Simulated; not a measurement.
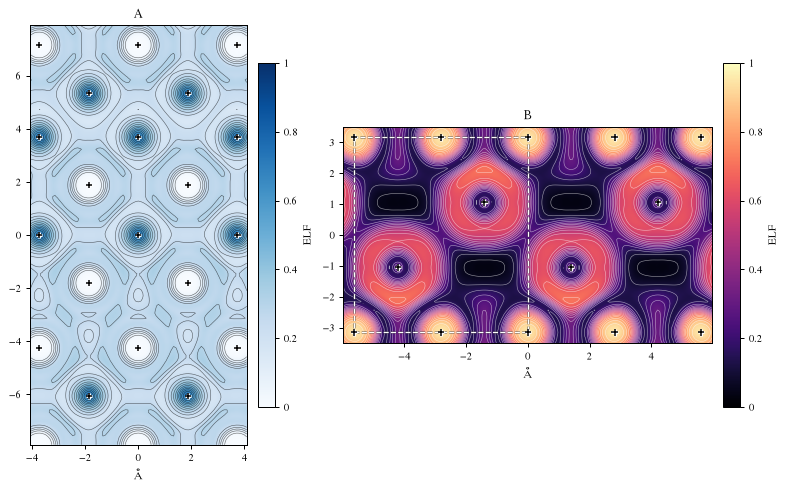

The electron localisation function of 2 systems, each on a plane through atoms (crosses mark nuclei in the plane).

Method: DFT PBE, scalar-relativistic, plane waves, PAW.

System 1: CrAs, the (110) plane of the conventional cell. Space group P6₃/mmc; a generated structure, not necessarily the stable one; spin-polarised.

```
CELL_PARAMETERS angstrom
3.64792 0.00000 0.00000
-1.82396 3.15919 0.00000
0.00000 0.00000 5.62146
ATOMIC_POSITIONS crystal
Cr 0.00000 0.00000 0.00000
As 0.33333 0.66667 0.25000
Cr 0.00000 0.00000 0.50000
As 0.66667 0.33333 0.75000
```

System 2: Ni3Sn (interface cell), the (010) plane of the calculation cell. Computed without spin polarisation.

```
CELL_PARAMETERS angstrom
3.73490 0.00000 0.00000
0.00000 3.73490 0.00000
0.00000 0.00000 15.09686
ATOMIC_POSITIONS crystal
Ni 0.00000 0.50000 0.13716
Ni 0.50000 0.00000 0.13841
Ni 0.50000 0.50000 0.00511
Sn 0.00000 0.00000 0.01832
Ni 0.00000 0.50000 0.38451
Ni 0.50000 0.00000 0.38301
Ni 0.50000 0.50000 0.25968
Sn 0.00000 0.00000 0.26261
Ni 0.00000 0.50000 0.61532
Sn 0.50000 0.00000 0.61239
Ni 0.50000 0.50000 0.49049
Ni 0.00000 0.00000 0.49199
Ni 0.00000 0.50000 0.86989
Sn 0.50000 0.00000 0.85668
Ni 0.50000 0.50000 0.73784
Ni 0.00000 0.00000 0.73659
```

> Which map belongs to which system?

Panel A is system 2, Ni3Sn: the plane holds Ni and Sn. Ni–Ni (2.49 Å): the ELF is about 0.20 at the midpoint: no shared electron pair shows on this line. Panel B is system 1, CrAs: the plane holds Cr and As. Cr–As (2.53 Å): the ELF is about 0.50 at the midpoint.

Timing: of two timed runs behind this (PBE single point; inputs of 4 to 16 atoms), the shorter took 69 s of wall time and the longer 3.8 min, on 2 to 4 threads of Arm Neoverse V2. Launch command of the longer: `dft run input.yaml --threads 4 --pin off --max-ram 9216MiB --backend cpu --events-out ev --progress --plain --runs-dir out`. The hosts were shared, and the program was a development build.
